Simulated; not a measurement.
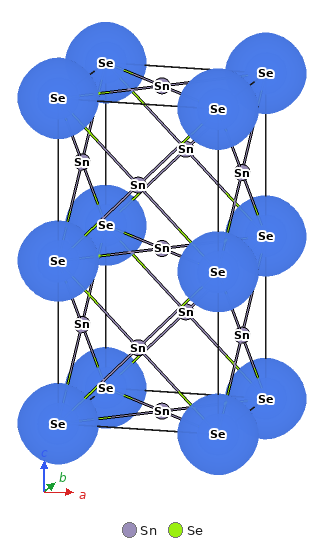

Figure. Sn3Se. Isosurface of the electron localisation function at 0.7 (blue), seen slightly off an axis. Core shells and regions of very low density are left out. Sticks mark near contacts.

Space group Pm-3m; a cell that goes back to a database of computed crystals (as listed there, or changed since), not necessarily the ambient phase.

Method: DFT PBE+D3(BJ), scalar-relativistic, plane waves, PAW.

In a PAW calculation such maps are meaningful between the atoms, not at the nuclei.

**Describe the localisation domains.**

The surface consists of two regions wrapped around Se (the valence shell of each), counted in one cell of 8 atoms. Any copies at cell faces, edges or corners count once. Along the contacts the grid gives the following. Sn–Se (3.31 Å): the ELF is about 0.20 at the midpoint; no localised pair shows between them.

**Does the calculation give a band gap?**

It is gapless in this calculation (a metal or semimetal).

Cost: the PBE+D3(BJ) single point behind this (8 atoms in its input) took 20 s (wall time) on 2 threads of Arm Neoverse V2, with a peak memory of 0.75 GiB. The host was shared, so the time is rough. The program was a development build.
